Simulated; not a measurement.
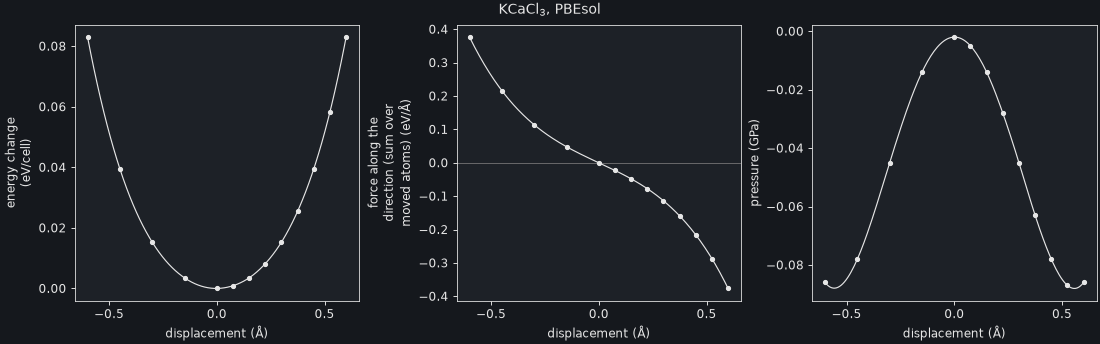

How it was computed, with an electronic-structure code: one atom of a crystal moved along a line, all else fixed, by plane-wave density functional theory with PAW datasets, free energies less that of the undisturbed cell, pressure positive in compression; scalar-relativistic. Level: PBEsol, no spin polarisation.

wave cutoff 420 eV; k mesh 4×4×4; occupations Gaussian; smearing width 0.05 eV; k shift (0, 0, 0) (mesh steps); start relaxed; moved atom 3; direction (0, −0.7071, −0.7071) (Cartesian unit vector).

Starting cell:
```yaml
crystal:
  lattice:
    - [5.30577, 0.00000, 0.00000]
    - [0.00000, 5.30577, 0.00000]
    - [0.00000, 0.00000, 5.30577]
  atoms:
    - { symbol: K, position: [0.00000, 0.00000, 0.00000] }
    - { symbol: Ca, position: [0.50000, 0.50000, 0.50000] }
    - { symbol: Cl, position: [0.00000, 0.50000, 0.50000] }
    - { symbol: Cl, position: [0.50000, 0.00000, 0.50000] }
    - { symbol: Cl, position: [0.50000, 0.50000, 0.00000] }
```

Energy change, force along the direction (sum over moved atoms) and pressure against displacement for KCaCl₃, space group Pm-3m (No. 221).

The points at displacement −0.45, −0.15, 0.3 and 0.6 follow from computed ones by symmetry.

The energy rises on both sides of the starting structure, which is therefore the lowest of these points. The energy change is 0.0830 eV/cell at displacement −0.600 Å and 0.0830 eV/cell at 0.600 Å; the lowest computed point is at displacement 0.000 Å (0.0000 eV/cell). The force along the direction (sum over moved atoms) falls from 0.3765 eV/Å at displacement −0.600 Å to −0.3765 eV/Å at 0.600 Å, and changes sign near 0.00 Å. The pressure goes from −0.086 GPa at displacement −0.600 Å to −0.086 GPa at 0.600 Å, not monotonically, with a high of −0.002 GPa at 0.000 Å and a low of −0.087 GPa at 0.525 Å. The harmonic force constant k (E = k x²/2 near the start) is 0.301 eV/Å².

Time and hardware: 9 of the runs behind this (PBEsol single point; inputs of 5 atoms) needed 14 to 19 s of wall time each (median 16 s), on one thread of Intel Xeon at 2.5 GHz (Skylake/Cascade Lake). Launch command: `dft run input.yaml --threads 1 --pin off --max-ram 2560MiB --backend cpu --events-out ev --progress --plain --runs-dir out`. The hosts were shared, so the times are rough. The program was a development build.
